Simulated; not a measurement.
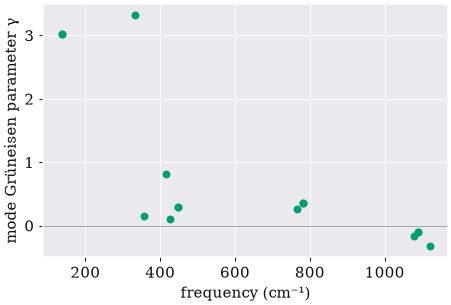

How it was computed, with an electronic-structure code: mode Grüneisen parameters, minus d ln(frequency) over d ln(volume), from cells at 0.98 and 1.02 times the rest volume with shape and atoms relaxed, modes matched by rank; plane waves with PAW datasets, Γ-centred k mesh. Level: LDA, no spin polarisation.

wave cutoff 420 eV; k mesh 8×8×8; occupations fixed; phonon method linear response; q mesh 1×1×1.

Structure:
```
CELL_PARAMETERS angstrom
-2.46327 2.46327 3.64208
2.46327 -2.46327 3.64208
2.46327 2.46327 -3.64208
ATOMIC_POSITIONS crystal
Si 0.00000 0.00000 0.00000
Si 0.75000 0.25000 0.50000
O 0.97420 0.62500 0.84920
O 0.37500 0.22420 0.34920
O 0.77580 0.12500 0.15080
O 0.87500 0.02580 0.65080
```

Mode Grüneisen parameters against frequency for SiO₂, space group I-42d (No. 122).

They run from −0.32 to 3.32; 4 of the 15 modes have negative values and soften under compression.

Cost: 6 timed runs behind this took 12 s to 3.9 min of wall time each (median 2.1 min), on 2 threads of various Arm Neoverse and Intel Xeon processors. The hosts were shared, so the times are rough. The program was a development build.
